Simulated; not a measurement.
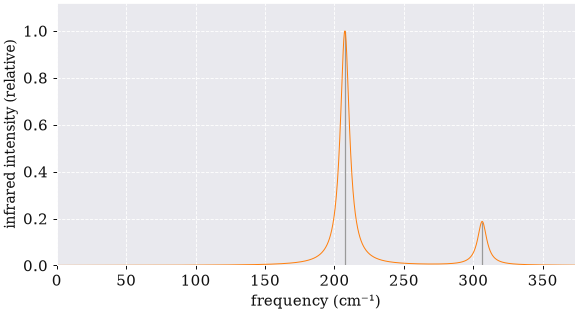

**Figure.** Infrared spectrum of the zone-centre phonons for MgBr₂, space group P-3m1 (No. 164). Lines are broadened by Lorentzians of 8 cm⁻¹ full width; the spectrum is scaled to its strongest line. These are zero-field (TO) frequencies; inactive modes don't show.

The strongest infrared line is at 207.5 cm⁻¹, followed by 306.4 (19 % of it).

Calculation: infrared-active and silent optical phonons at the zone centre of an insulator with atoms at rest in the given cell, intensity summed over the level, zero macroscopic field, imaginary frequencies are negative; PAW. Level: PBEsol, no spin polarisation.

- wave cutoff: 420 eV
- k mesh: 9×9×4
- occupations: fixed
- volume relative to the relaxed cell: 0.98

The given structure:
```xyz
3
Lattice="3.8134 0.0000 0.0000 -1.9067 3.3025 0.0000 0.0000 0.0000 6.4840" Properties=species:S:1:pos:R:3 pbc="T T T"
Mg    0.0000    0.0000    0.0000
Br    0.0000    2.2017    1.5039
Br    1.9067    1.1008    4.9801
```

Note: odd k mesh can miss points on the zone edge.

The PBEsol phonon run behind this took 99 s of wall time on one thread (processor not recorded). The program was a development build.
